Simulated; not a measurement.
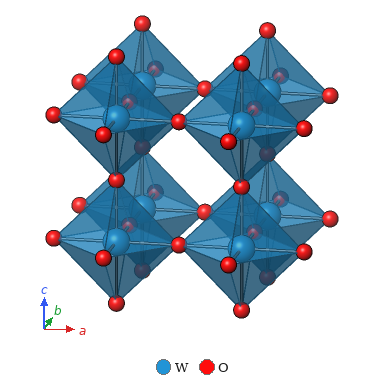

System: WO₃, space group Pm-3m (No. 221). The picture shows the cell.

Input file:
```
crystal:
  lattice:
    - [3.80620475, 0.0, 0.0]
    - [0.0, 3.80620475, 0.0]
    - [0.0, 0.0, 3.80620475]
  atoms:
    - { symbol: W, position: [0.0, 0.0, 0.0] }
    - { symbol: O, position: [0.5, 0.0, 0.0] }
    - { symbol: O, position: [0.0, 0.5, 0.0] }
    - { symbol: O, position: [0.0, 0.0, 0.5] }
hamiltonian:
  xc: pbe
  pseudopotentials: { kind: paw }
kpoints:
  mp_grid: { grid: [5, 5, 5] }
scf:
  occupations: { method: fixed }
phonons:
  method: dfpt
  dielectric: true
  rigid_motions: translations
```

Command:
```bash
dft run input.yaml --threads 2 --pin off --max-ram 5632MiB --backend cpu --events-out ev --progress --plain --runs-dir out
```

Calculation: Born effective charges by linear response at the zone centre, in units of the proton charge, Cartesian axes of the given cell; plane-wave DFT, no spin polarisation. Level: PBE.

```csv
setting,value
k mesh,5×5×5
occupations,fixed
potentials,built-in PAW
wave cutoff,420 eV
density cutoff,1680 eV
program settings,"xc grid level 2, xc grid task dfpt_response"
```

Describe the result: the mean Born effective charge of each atom. The cases: W; O 1; O 2; O 3.

The largest in size is that of W, 13.18 e, and the charges add up to 0.00 e. O 1, O 2 and O 3 are equally anisotropic; for O 1: its diagonal components run from −9.69 to −1.74 e. The Born charge xx, in e, is 13.2 for W, −9.7 for O 1, −1.7 for O 2 and −1.7 for O 3. The Born charge zz, in e, is 13.2 for W, −1.7 for O 1, −1.7 for O 2 and −9.7 for O 3.

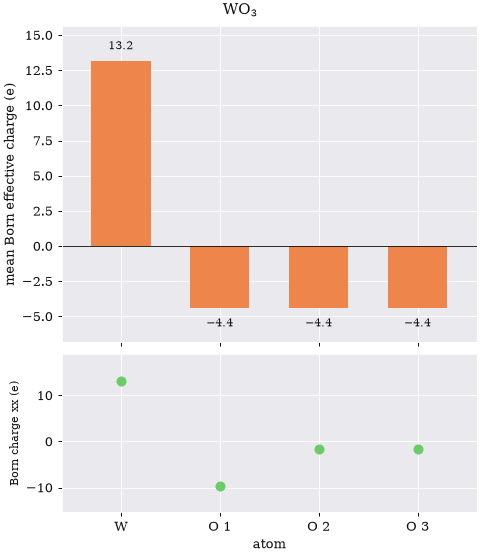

Limits of the calculation: imaginary modes; spin-orbit coupling left out, heavy elements.
